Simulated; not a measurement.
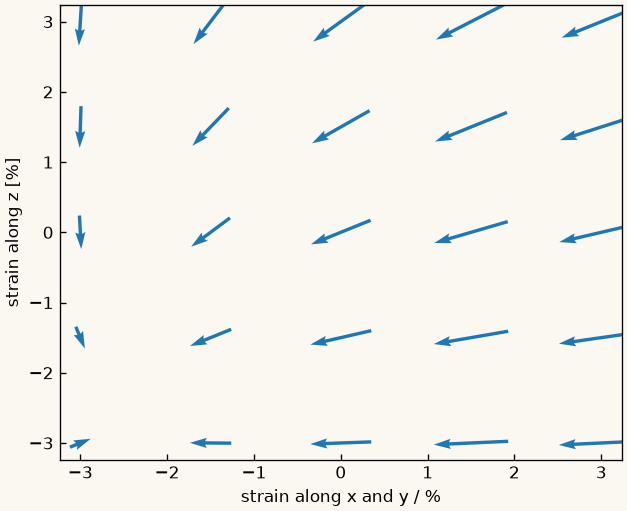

Li2O (Fm-3m, No. 225; 3 atoms in the cell). The cell is strained homogeneously, by one strain along x and y and another along z, with fractional coordinates fixed (x, y and z along the cube axes). First axis: strain along x and y. Second axis: strain along z. Grid: 5 × 5 points. Points are written as (first, second). The reference cell is the one listed in the database, not relaxed at this level. The calculation used DFT LDA, scalar-relativistic, plane waves, PAW. Settings: cutoff 420 eV, k-mesh 8×8×8, gaussian smearing 0.05 eV, no spin polarisation.

Drawn: arrows along the force (downhill), their lengths compressed.

The arrows alone are given. Where is the energy lowest?

The arrows converge at about (−2.7 %, −2.7 %) (read from the interpolated surface).

The energy map of the same scan:

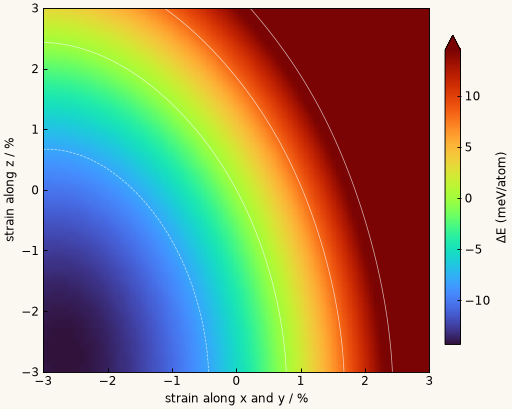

Energies are in meV/atom, from the unstrained cell; between grid points the surface is interpolated.
